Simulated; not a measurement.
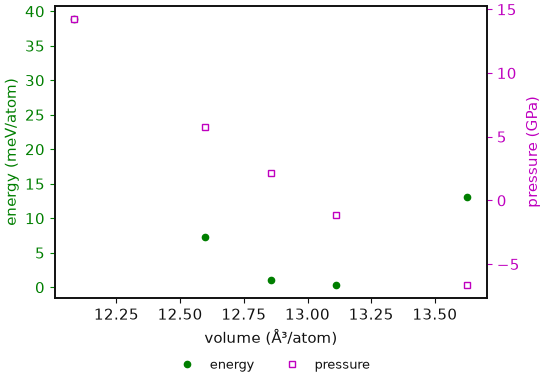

The plot gives the computed energy and pressure against volume for BaTiO₃, space group P4mm (No. 99).

Cell as given: a = 4.000 Å, b = 4.000 Å, c = 4.018 Å, α = 90.00°, β = 90.00°, γ = 90.00°; 5 atoms.

Computed with an electronic-structure code: plane-wave DFT, no spin polarisation; energies at scaled volumes of the given cell, shape and fractions fixed, counted from the fit's minimum, third-order Birch-Murnaghan fit. Level: PBE.

- k mesh: 7×7×7
- occupations: Fermi–Dirac
- smearing width: 0.05 eV
- potentials: PseudoDojo stringent
- wave cutoff: 1252 eV
- density cutoff: 5007 eV

The points at volume 12.34 Å³/atom and 13.37 Å³/atom are left out of the plot. What values does the calculation give there?

```
volume (Å³/atom)  energy (meV/atom)  pressure (GPa)
           12.34              19.69            9.76
           13.37               4.51           -4.03
```

Keep in mind: the atomic fractions, and in a volume scan the shape, are frozen while scaling, which makes layered, chain and framework solids too stiff.

Run time: the PBE equation of state behind this (5 atoms in its input) took 2.2 min of wall time on 2 threads of Arm Neoverse V1. The host was shared with other jobs. The program was a development build.
